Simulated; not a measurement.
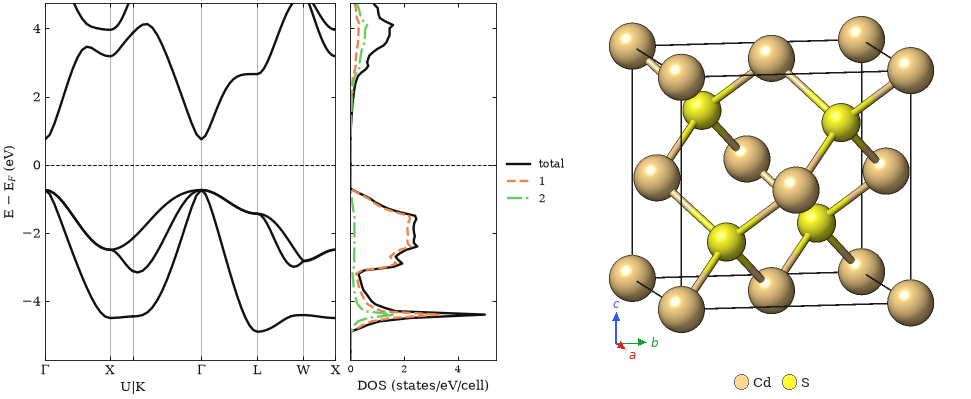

Band structure and density of states, beside the structure. Energies are counted from the Fermi level. The partial curves are projected on Löwdin-orthogonalised atomic shells; they sum to less than the total at higher energies, where shells without a projector contribute.

The material is CdS, space group F-43m (No. 216), 2 atoms in the cell.

Method: DFT r2SCAN, scalar-relativistic, plane waves, PAW, no spin polarisation, 8×8×8 k mesh.

**The numbered curves are projections. Which is which? The candidates: Cd, S.**

1 is S; 2 is Cd.

**Is there a gap? Give its size, its kind and where the band edges lie.**

The bands leave a gap. The gap along this path is 1.49 eV and direct: both edges lie at Γ.

The r2SCAN single point behind this (2 atoms in its input) needed 32 s of wall time on one thread of Arm Neoverse V2, with a peak memory of 0.44 GiB. The host was shared, and the program was a development build.
